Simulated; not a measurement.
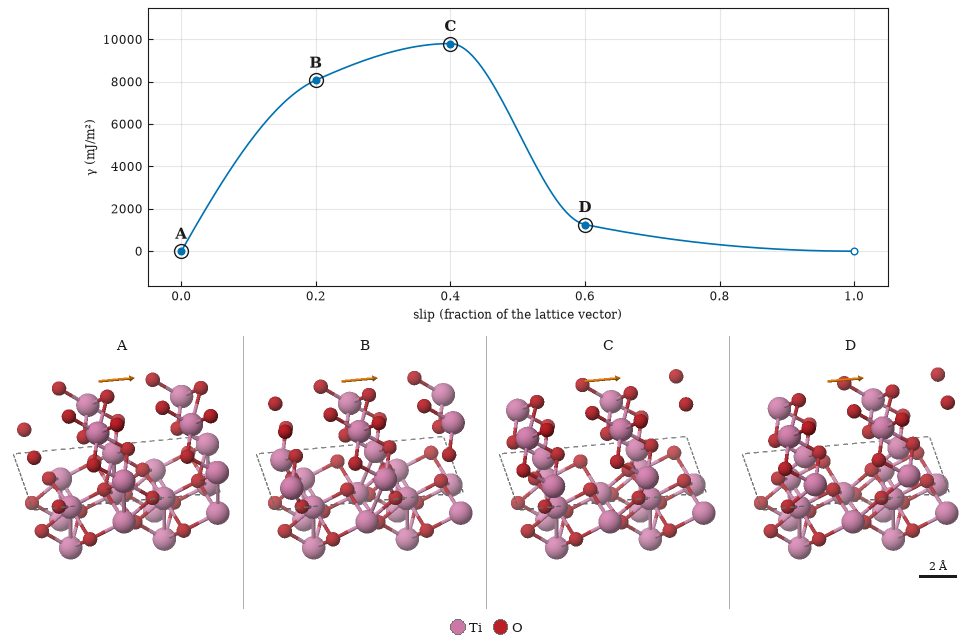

Energy scan for crystalline Ti2O3 (P2_1/m), in which the crystal above a cut along the (0 0 1) plane of the conventional cell (between a plane of O below and one of Ti above, 1.22 Å apart) is slid rigidly by fractions of an in-plane lattice vector 5.16 Å long (a generalised stacking fault). One cut stands in each cell, which starts 14.1 Å high; nothing is relaxed, and the dashed outline marks the cut, the arrow on top the direction of slip. The lettered frames are marked on the plot. Hollow markers are points alike by symmetry, not computed again. Style: ball-and-stick. Shown: the layers on both sides of the cut, obliquely from above.

Method: DFT r2SCAN, scalar-relativistic, plane waves, PAW. (plane-wave cutoff 500 eV; k-point mesh 7 × 11 × 3; occupations gaussian; smearing width 0.03 eV; no spin polarisation). Energies (free energies at the smearing named) are counted from the relaxed crystal.

### Read off the main features of the energy profile.

The curve starts and ends at zero, since a full lattice vector restores the crystal. Its highest computed point is 9804 mJ/m² at slip 0.40. The points are too sparse to place its extrema closely. Relaxation across the fault would lower the values. The band gap on the mesh, 0.37 eV in the reference, closes at 0.40.

The computed points:

| slip (fraction of the lattice vector) | γ (mJ/m²) |
| --- | --- |
| 0.00 | 0 |
| 0.20 | 8077 |
| 0.40 | 9804 |
| 0.60 | 1259 |
| 1.00 | 0 |

Points that are alike by symmetry were computed once.

Run times: 4 of the runs behind this (r2SCAN single point; inputs of 20 atoms) needed 46 s to 2.2 min of wall time each, on 2 threads of Intel Xeon 6975P-C (Granite Rapids). Launch command: `dft run input.yaml --threads 2 --pin off --max-ram 5120MiB --backend cpu --events-out ev --progress --plain --runs-dir out`. The hosts were shared, and the program was a development build.
